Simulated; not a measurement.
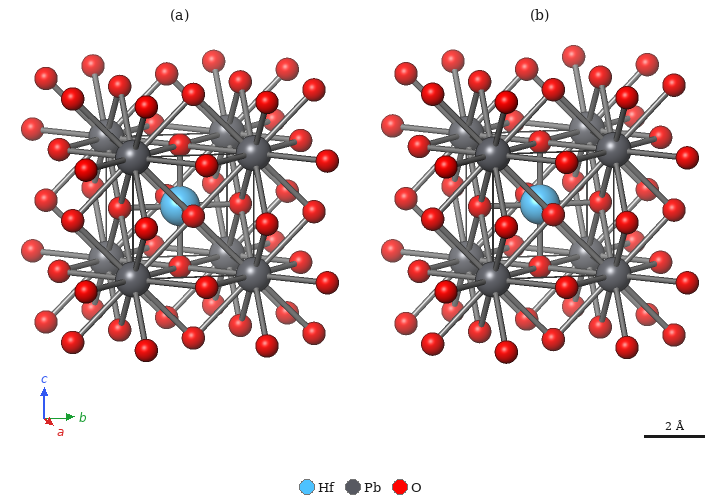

Left: crystalline HfPbO₃ (built on the database structure type) at its r2SCAN-relaxed geometry. Right: the same structure after one change, at the same scale. The picture is a ball-and-stick view of the cell of the calculation, seen slightly off an axis.

Method: DFT, HSE06, plane waves, PAW. (plane-wave cutoff 420 eV; k-point mesh 4 × 4 × 4; occupations fixed; no spin polarisation)

Q: What distinguishes the right structure from the left one?

A: The cell is strained by +2.6 % along c and none across it (volume +2.6 %). The atoms were relaxed with r2SCAN under that strain, and this is a single point on that geometry.

Q: And its effect?

A: The energy rises by 9.1 meV per atom. The pressure goes from 0.1 to −4.0 GPa. The principal stresses (compression positive) are −7.7 GPa along c and −2.2 GPa across it. All forces vanish by symmetry. Near-neighbour distances before and after: Hf–O 2.066 → 2.066 to 2.120 Å, O–Pb 2.922 → 2.922 to 2.960 Å. The space group (tolerance 0.01 Å) goes from Pm-3m (No. 221) to P4/mmm (No. 123).

Cost: of two timed runs behind this (HSE06 single point; inputs of 5 atoms), the shorter took 29 s of wall time and the longer 31 s, on 4 threads of Arm Neoverse V2. Launch command: `dft run input.yaml --threads 4 --pin off --max-ram 4608MiB --backend cpu --events-out ev --progress --plain --runs-dir out`. The hosts were shared, and the program was a development build.
